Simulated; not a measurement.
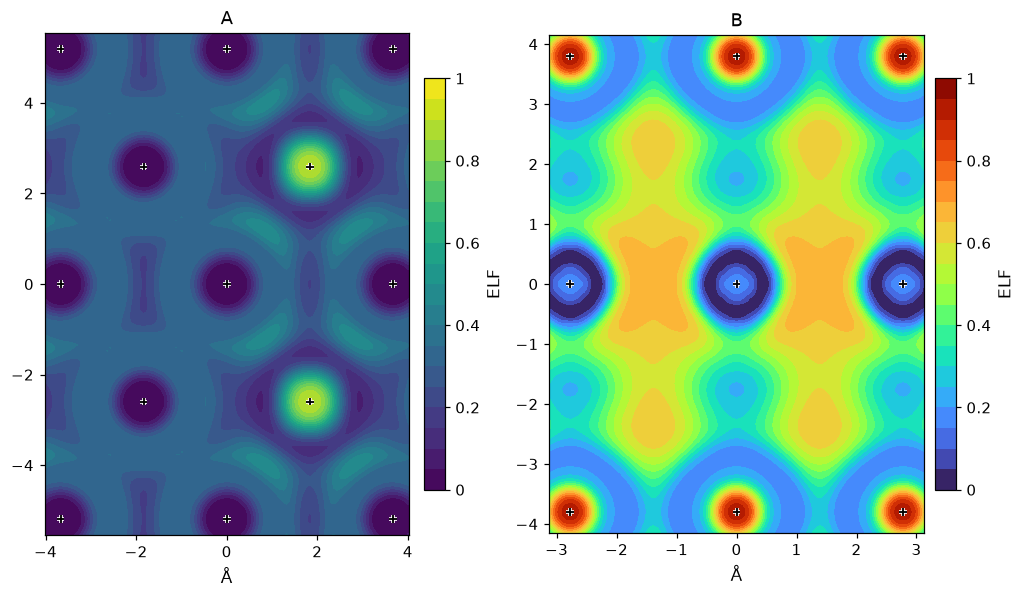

The ELF of 2 systems, each on a plane through atoms (crosses mark nuclei in the plane).

Computed with DFT r2SCAN, scalar-relativistic, plane waves, PAW.

System 1: MnSn₃, the (101) plane of the conventional cell. Space group Fm-3m; started from the BiF3 (D0_3) prototype, which need not be the ambient phase; computed pressure about −8 GPa in this cell; computed without spin polarisation.

```yaml
crystal:
  lattice:
    - [7.33689, 0.00000, 0.00000]
    - [0.00000, 7.33689, 0.00000]
    - [0.00000, 0.00000, 7.33689]
  atoms:
    - { symbol: Sn, position: [0.25000, 0.25000, 0.25000] }
    - { symbol: Sn, position: [0.75000, 0.75000, 0.25000] }
    - { symbol: Sn, position: [0.75000, 0.25000, 0.75000] }
    - { symbol: Sn, position: [0.25000, 0.75000, 0.75000] }
    - { symbol: Sn, position: [0.75000, 0.25000, 0.25000] }
    - { symbol: Sn, position: [0.25000, 0.75000, 0.25000] }
    - { symbol: Sn, position: [0.25000, 0.25000, 0.75000] }
    - { symbol: Sn, position: [0.75000, 0.75000, 0.75000] }
    - { symbol: Sn, position: [0.50000, 0.00000, 0.00000] }
    - { symbol: Sn, position: [0.00000, 0.50000, 0.00000] }
    - { symbol: Sn, position: [0.00000, 0.00000, 0.50000] }
    - { symbol: Sn, position: [0.50000, 0.50000, 0.50000] }
    - { symbol: Mn, position: [0.00000, 0.00000, 0.00000] }
    - { symbol: Mn, position: [0.50000, 0.50000, 0.00000] }
    - { symbol: Mn, position: [0.50000, 0.00000, 0.50000] }
    - { symbol: Mn, position: [0.00000, 0.50000, 0.50000] }
```

System 2: Al₃Cu, the (100) plane of the conventional cell. Space group P4/mmm; a cell that goes back to a database of computed crystals (as listed there, or changed since), not necessarily the ambient phase; computed without spin polarisation.

Which map belongs to which system?

Answer. Panel A is system 1, MnSn₃: the plane holds Sn and Mn. Mn–Sn (3.18 Å): the ELF is about 0.45 at the midpoint. Panel B is system 2, Al₃Cu: the plane holds Al and Cu. Al–Al (2.77 Å): the ELF peaks at about 0.65 between the atoms.

Wall times with 4 atoms in the input: r2SCAN single point, 35 s on one thread of Arm Neoverse V1; r2SCAN cell relaxation, 41 s on one thread of AMD EPYC 9R45 (Zen 5). Launch command: `dft run input.yaml --threads 1 --pin off --max-ram 2560MiB --backend cpu --events-out ev --progress --plain --runs-dir out`. Each time covers all that its run computed. The hosts were shared with other jobs. The program was a development build.
